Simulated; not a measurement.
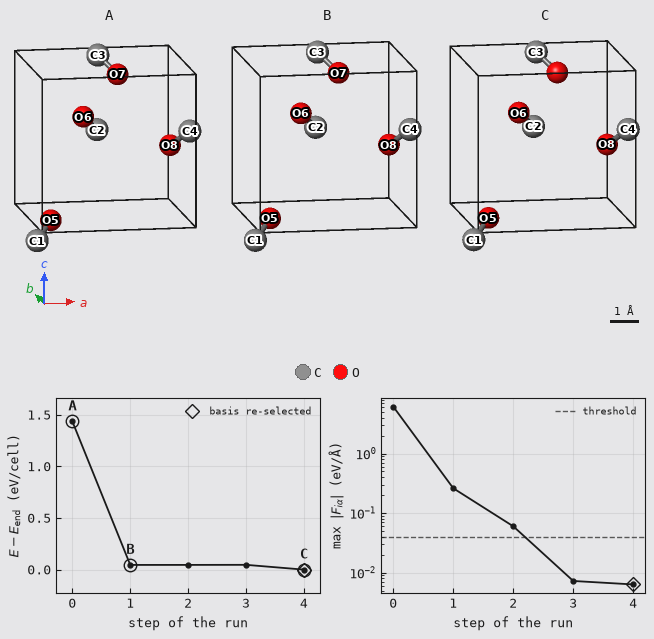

Frames of a relaxation of crystalline CO (built on the database_198 type) (coarse preliminary run), marked on the history of the run. The picture is a ball-and-stick view of the cell of the calculation, seen slightly off an axis.

Case: structure reported for this formula (P2_13, No. 198).

The calculation used DFT PBE, scalar-relativistic, plane waves, PAW.

The input:
```yaml
crystal:
  lattice:
    - [5.63, 0.0, 0.0]
    - [0.0, 5.63, 0.0]
    - [0.0, 0.0, 5.63]
  atoms:
    - { symbol: C, position: [0.958, 0.958, 0.958] }
    - { symbol: C, position: [0.542, 0.042, 0.458] }
    - { symbol: C, position: [0.458, 0.542, 0.042] }
    - { symbol: C, position: [0.042, 0.458, 0.542] }
    - { symbol: O, position: [0.067, 0.067, 0.067] }
    - { symbol: O, position: [0.433, 0.933, 0.567] }
    - { symbol: O, position: [0.567, 0.433, 0.933] }
    - { symbol: O, position: [0.933, 0.567, 0.433] }
basis:
  ecutwfc: 420
kpoints:
  mp_grid: { grid: [4, 4, 4] }
hamiltonian:
  xc: pbe
scf:
  occupations: { method: gaussian, width: 0.1 }
  lower_state_search: "off"
output:
  forces: true
  stress: true
  eigenvalues: true
relax:
  adjacent_minimum: "off"
  f_tol: 0.04
  max_steps: 70
  cell: { stress_tol: 0.4 }
```

Launched with:
```bash
dft run input.yaml --threads 1 --pin off --max-ram 2560MiB --backend cpu --events-out ev --progress --plain --runs-dir out
```

What happens along the run?

The largest moves relative to the cell, 0.11 Å, are those of O5, O6, O7 and O8. O5 goes along [1 1 1]. Largest moves by element: O 0.11 Å, C 0.06 Å. The volume changes by +7.3 %, with a = b = c 5.630 → 5.764 Å (+2.4 %). Near-neighbour distances that change, for instance: C1–O5 1.063 → 1.135 Å. The space group stays P2_13 (No. 198). Over 3 accepted moves (4 points after the start) the energy falls by 1.436 eV per cell of the calculation. The largest force component goes from 6.1 to 0.0063 eV/Å. The pressure goes from 14.04 to 0.38 GPa. The SCF was repeated once at an unchanged geometry on a basis and grid sized afresh for the cell, which shifted the energy by 46.4 meV per cell of the calculation at most. Energy changes below include the shifts from bases selected anew. From step 0 to 1: O atoms move most (0.08 Å), volume +5.9 %, energy −1.390 eV per cell of the calculation. From step 1 to 4: C atoms move most (0.03 Å), volume +1.3 %, energy −45.5 meV per cell of the calculation.

Timing: the PBE cell relaxation behind this (8 atoms in its input) took 30 s of wall time on one thread of Arm Neoverse V1, with a peak memory of 0.35 GiB. The host was shared with other jobs. The program was a development build.
